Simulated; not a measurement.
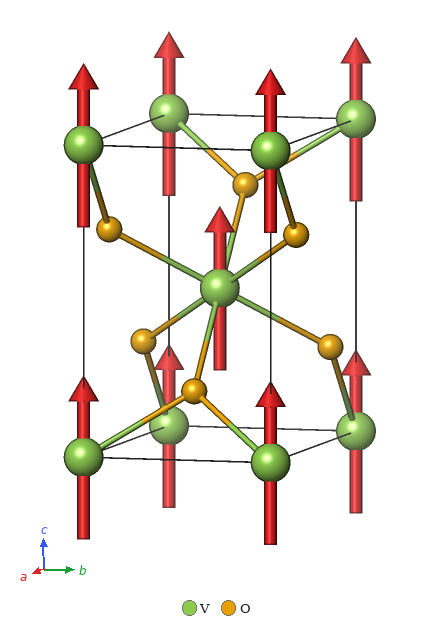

Crystal structure, ball-and-stick style, seen slightly off an axis. The frame is the simulation cell; atoms at its boundary are shown with their periodic copies. Arrows are the site magnetic moments above 0.25 μB (those induced on non-metal atoms are left out); longer means larger, and red and blue are up and down (without spin-orbit coupling the axis itself is arbitrary).

This is the state reached for VO2. The calculation: DFT PBE, scalar-relativistic, plane waves, PAW, with cutoff 420 eV, 8×12×8 k-mesh, Gaussian smearing of 0.1 eV, collinear spins.

> What do the arrows say about the order?

Ferromagnetic (within this cell). Site moments: 2 V +0.8 μB. The net spin moment of the whole cell is 2.0 μB, including what lies between the atoms and on sites without an arrow.

Its origin is an entry, possibly a prediction, of the Crystallography Open Database. What is shown is the relaxed result from DFT PBE, scalar-relativistic, plane waves, PAW.

Cost: a run of the PBE cell relaxation behind this (6 atoms in its input) took 2.4 min (wall time) on 2 threads of Arm Neoverse V1, with a peak memory of 0.86 GiB. The host was shared, so the time is rough. The program was a development build.
